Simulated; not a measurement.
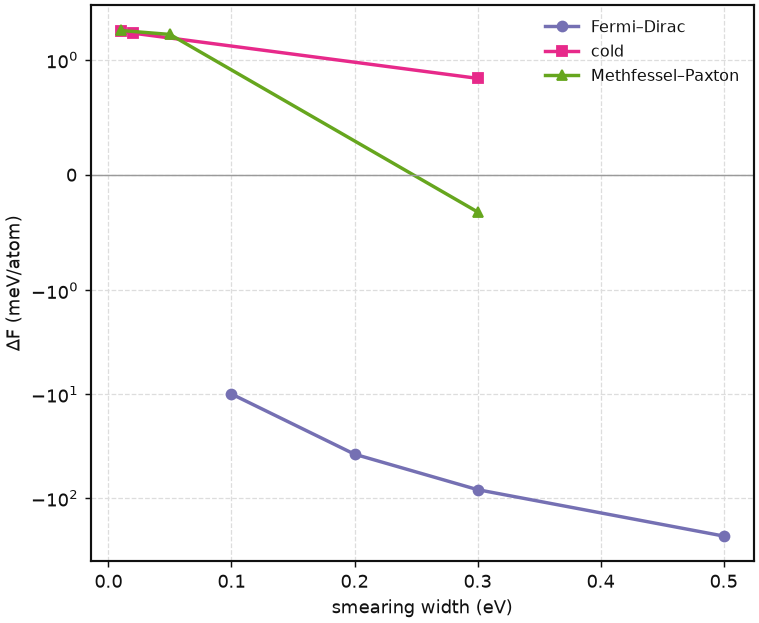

Free energy against smearing width for several smearing schemes.
- system: ScAl₂ (Fd-3m, 6 atoms in the cell)
- method: DFT PBEsol, scalar-relativistic, plane waves, PAW; cutoff 420 eV, 8×8×8 k-mesh
ΔF is counted from the tetrahedron result.

How far does each scheme shift the free energy at its largest width?

Answer. Fermi–Dirac smearing: −230 meV/atom at 0.5 eV. Cold smearing: within 1 meV/atom of zero at 0.3 eV. Methfessel–Paxton smearing: within 1 meV/atom of zero at 0.3 eV. Plain smearing lowers the free energy by a term of second order in the width; Methfessel–Paxton and cold smearing are built to cancel that term.

Cost: 11 timed runs behind this (PBEsol single point) needed 8.6 to 13 s of wall time each (median 9.7 s), on one thread of Intel Xeon at 2.5 GHz (Skylake/Cascade Lake). Shared hosts; development build.
